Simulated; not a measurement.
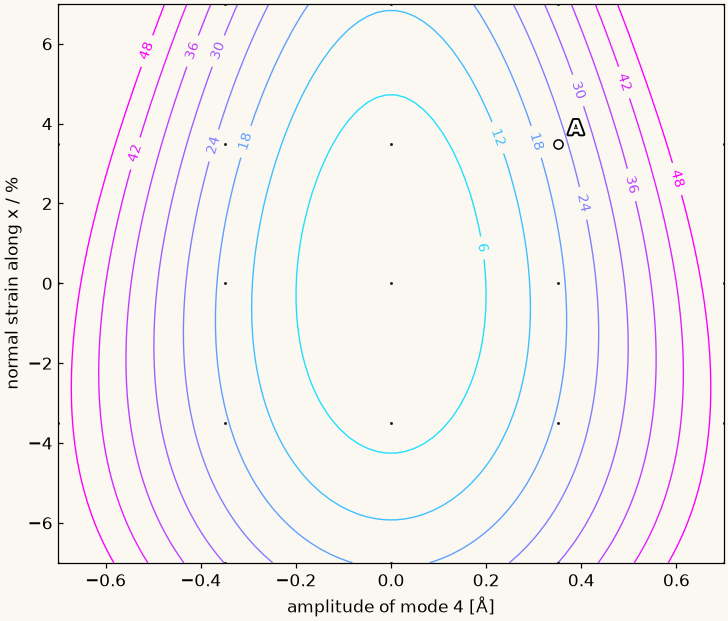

K (P6_3/mmc, No. 194; 2 atoms in the cell). 
- The energy is mapped over a normal mode and a strain (zone-centre modes of the 2-atom cell of this scan) (x along [1 0 0], y along [1 2 0], z along [0 0 1] of the conventional cell).
- The first coordinate is: amplitude of mode 4 (32 cm⁻¹), largest displacement in the unstrained cell; the second: normal strain along x.
- Nothing is relaxed (the pattern is fixed in fractional coordinates).
- The grid has 5 × 5 points; 15 points were computed and 10 follow by symmetry.
- Points are written as (first, second).
- All energies are given in meV per cell relative to the lowest grid point.
- Theory: DFT PBEsol, scalar-relativistic, plane waves, PAW. Settings: cutoff 420 eV, k-mesh 12×12×6 in the order of the run's cell vectors, gaussian smearing 0.15 eV, no spin polarisation.

The picture shows contour lines labelled in meV (none above 48), dots at the grid points, the point A. Between grid points the surface is interpolated.

> Which way does the force act at A, and how strong is it?

A, at (0.35 Å, 3.5 %), is not a stationary point. The computed force is 98.6 meV for each Å towards smaller values of the first coordinate and 2.4 meV for each 1 % towards smaller values of normal strain along x.

Cost: the run behind this (2 atoms in its input) took 4.6 min on one thread of Arm Neoverse V2. The command was `dft run input.yaml --threads 1 --pin off --max-ram 2048MiB --backend cpu --events-out ev --progress --plain --runs-dir out`. The host was shared, and the program was a development build.
